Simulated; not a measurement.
TaRu: several calculations on one system

**1. Relaxation**

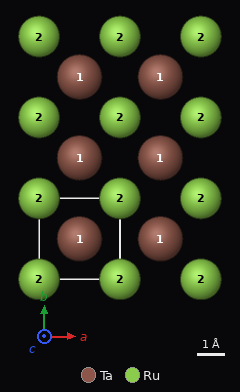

A crystal of TaRu (set up in P4/mmm), before the relaxation. Style: spheres-only. Shown: the cell of the calculation, repeated 2 × 3 × 1 with one cell outlined, along the c axis.

These are results of DFT PBEsol, scalar-relativistic, plane waves, PAW, not measurements.

Input file:
```yaml
crystal:
  lattice:
    - [3.053, 0.0, 0.0]
    - [0.0, 3.053, 0.0]
    - [0.0, 0.0, 3.389]
  atoms:
    - { symbol: Ta, position: [0.5, 0.5, 0.5] }
    - { symbol: Ru, position: [0.0, 0.0, 0.0] }
basis:
  ecutwfc: 420
kpoints:
  mp_grid: { grid: [14, 14, 12] }
hamiltonian:
  xc: pbesol
scf:
  occupations: { method: gaussian, width: 0.1 }
output:
  forces: true
  stress: true
  eigenvalues: true
relax:
  adjacent_minimum: "off"
  f_tol: 0.005
  max_steps: 80
  cell: { stress_tol: 0.05 }
```

Launched with:
```bash
dft run input.yaml --threads 1 --pin off --max-ram 1331MiB --backend cpu --events-out ev --progress --plain --runs-dir out
```

> Where does the relaxation end?

The energy falls by 5.7 meV per atom in 2 accepted moves (4 points after the start). All forces vanish by symmetry, so only the cell relaxes. The pressure goes from −5.23 to 0.01 GPa. The line search rejected the trial step at point 1 of the run, counted from 0. At 1 point the geometry stayed and the basis and grid were re-selected for the new cell (energy shift of 0.1 meV per atom at most each time). The atoms keep their places relative to the cell (all moves are under 0.005 Å). The drawn cell changes as follows: a = b 3.053 → 3.023 Å (−1.0 %), c 3.389 → 3.387 Å (−0.1 %); the volume changes by −2.0 %. Some distances before and after: Ru2–Ru2 3.053 → 3.023 Å, Ta1–Ta1 3.053 → 3.023 Å, Ta1–Ru2 2.744 → 2.727 Å. The space group stays P4/mmm (No. 123). The run took 78 s on 1 thread of Arm Neoverse N1, on a shared host, peak memory 0.44 GiB.

Step by step:

```csv
step,"E − E(0), meV/atom","pressure, GPa","volume, Å³/atom",note
0,0.00,-5.23,15.794,
1,25.69,14.10,14.781,rejected
2,-5.78,-0.45,15.508,
3,-5.84,0.01,15.482,
4,-5.73,0.01,15.482,"same geometry, new basis"
```

The end point in the same view:

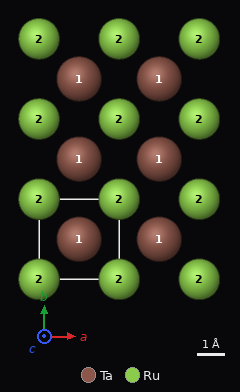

**2. A change**

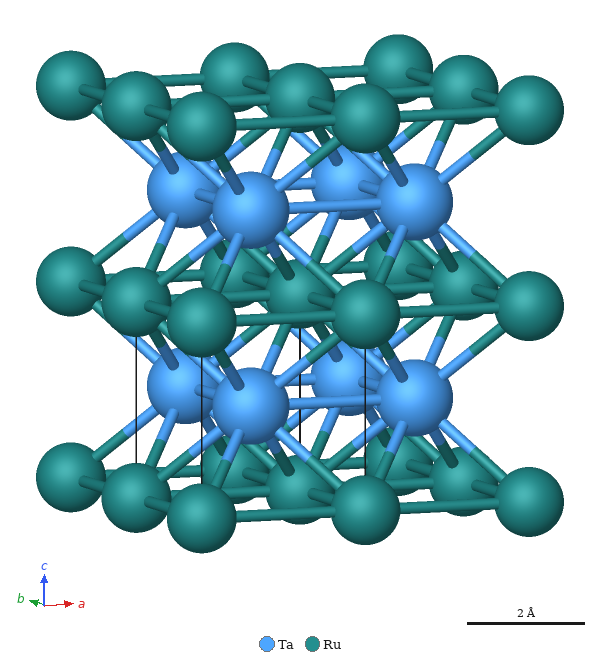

This is crystalline TaRu (set up in P4/mmm). A ball-and-stick model of the cell of the calculation, repeated 2 × 2 × 2 with one cell outlined, seen from a free direction.

Level of theory: DFT PBEsol, scalar-relativistic, plane waves, PAW. Settings: plane-wave cutoff 420 eV; k-point mesh 18 × 18 × 16; occupations gaussian; smearing width 0.1 eV; no spin polarisation.

Change: Equal strain along all axes, −4.5 %, is applied. Symmetry leaves the atoms no freedom, so this is a single point.

> What does the calculation give for the changed structure?

Among the bonded contacts that change: Ta–Ta 3.023 → 2.887 Å, Ru–Ru 3.023 → 2.887 Å, Ru–Ta 2.727 → 2.605 Å. The space group stays P4/mmm (No. 123). The energy rises by 281 meV per atom. Pressure: 0.1 GPa before, 50.7 GPa after. The principal stresses (compression positive) are 49.3 GPa along c and 51.5 GPa across it. All forces vanish by symmetry.

Drawn alike, the variant:

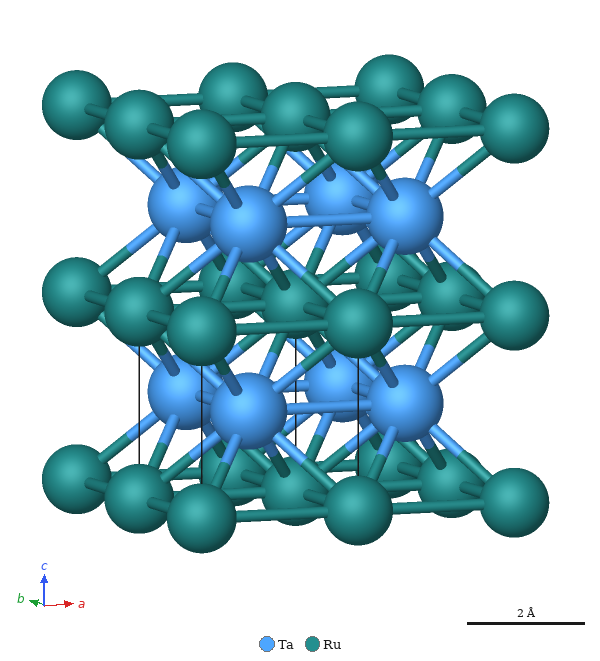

**3. Series**

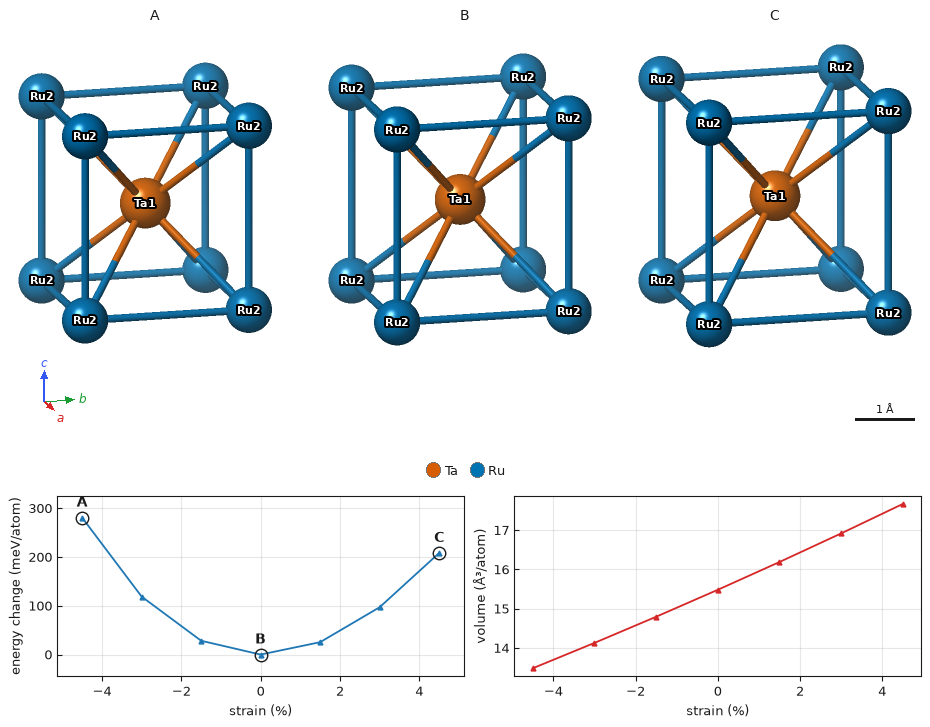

Members of a series of calculations on crystalline TaRu (set up in P4/mmm), marked on the first curve. A ball-and-stick model of the cell of the calculation, seen slightly off an axis.

Method: DFT PBEsol, scalar-relativistic, plane waves, PAW. Settings: plane-wave cutoff 420 eV; k-point mesh 18 × 18 × 16; occupations gaussian; smearing width 0.1 eV; no spin polarisation.

Q: Describe the series.

A: Equal strain along all axes, cell held, atoms relaxed. A (strain −4.5 %): energy change 281 meV/atom, volume 13.48 Å³ per atom. B (strain 0.0 %): energy change 0.0 meV/atom, volume 15.48 Å³ per atom. C (strain 4.5 %): energy change 208 meV/atom, volume 17.67 Å³ per atom. The rest compares A with C. The volume changes by +31.0 %, with a = b 2.887 → 3.160 Å (+9.4 %), c 3.235 → 3.540 Å (+9.4 %). Some distances before and after: Ta–Ta 3.235 → 3.540 Å, Ru–Ru 3.235 → 3.540 Å, Ta–Ta 2.887 → 3.160 Å.
